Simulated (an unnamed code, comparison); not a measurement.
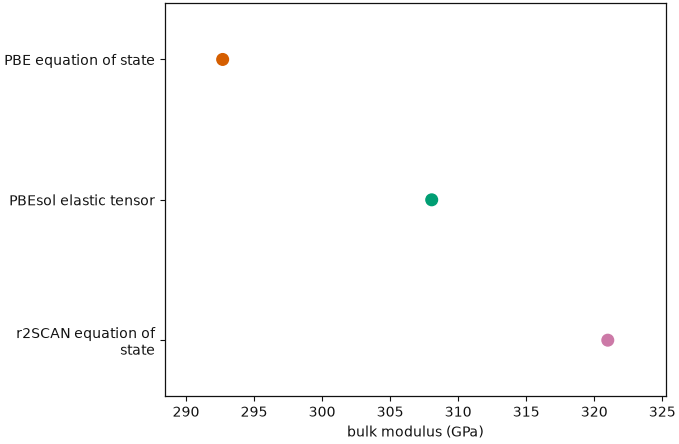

The plot gives the bulk modulus of Si₃N₄ (cubic spinel (gamma)), space group Fd-3m (No. 227) by several levels of theory; the measured value is left out.

Structure:
```
CELL_PARAMETERS angstrom
0.00000 3.89372 3.89372
3.89372 0.00000 3.89372
3.89372 3.89372 0.00000
ATOMIC_POSITIONS crystal
Si 0.12500 0.12500 0.62500
Si 0.12500 0.62500 0.12500
Si 0.62500 0.12500 0.12500
Si 0.12500 0.12500 0.12500
Si 0.75000 0.75000 0.75000
Si 0.50000 0.50000 0.50000
N 0.36756 0.36756 0.36756
N 0.35269 0.88244 0.88244
N 0.88244 0.88244 0.35269
N 0.88244 0.35269 0.88244
N 0.36756 0.36756 0.89731
N 0.36756 0.89731 0.36756
N 0.88244 0.88244 0.88244
N 0.89731 0.36756 0.36756
```

Calculation (unnamed code): density functional and related methods for the ideal system with static nuclei, beside a published experiment.

The measurement: quoted from earlier experiment.

Settings: PBE equation of state: 420 eV, k mesh 6×6×6; PBEsol elastic tensor: 420 eV, k mesh 6×6×6, own relaxed cell; r2SCAN equation of state: 500 eV, k mesh 6×6×6.

Where a cell is printed it is the start; the values come from the cell relaxed at the level named.

Q: Where does the measured value lie?

A: The measured value is 308 ± 5 GPa. Nearest: PBEsol elastic tensor. From nearest to farthest: PBEsol elastic tensor 308.1 (under 0.05 % off); r2SCAN equation of state 321.0 (+4.2 %); PBE equation of state 292.7 (−5.0 %) (values in GPa). The measurement lies within the span of the levels.

Note: measured value quoted from an earlier experiment; about the measurement: Experimental value from earlier work, listed for comparison; about the measurement and the calculation: same zero-pressure bulk modulus, measured value against the static computed one; runs made as convergence tests (coarser mesh, lower cutoff, thinner slab) are left out here.

Notes kept with the whole set of runs made for this paper; some concern runs or levels that aren't shown here:
- The levels marked 'coarse k mesh' or 'cutoff lowered' are unconverged on purpose, to show what the saving costs.
- The runs used are flagged as follows: the SCF threshold is loose for the stress (PBE eos on 6×6×6, r2SCAN eos on 6×6×6, PBE, coarse k mesh eos on 2×2×2).

Cost: 14 of the runs behind this (unnamed code; inputs of 14 atoms) took 0.53 s to 1.8 min of wall time each (median 9.5 s), on 1 to 4 threads of various AMD EPYC, Arm Neoverse and Intel Xeon processors. For example: PBEsol single point, 2.1 s on 4 threads; r2SCAN single point, 2.7 s on 4 threads; PBE cell relaxation (3 runs), 3.7 to 9 s each on 1 to 4 threads; PBE+D3(BJ) cell relaxation, 17 s on 4 threads; r2SCAN cell relaxation, 19 s on 4 threads; PBEsol elastic-constant run, 1.8 min on 4 threads. The times give a sense of scale, and aren't a controlled comparison. The hosts were shared, so the times are rough. The unnamed code was a development build.
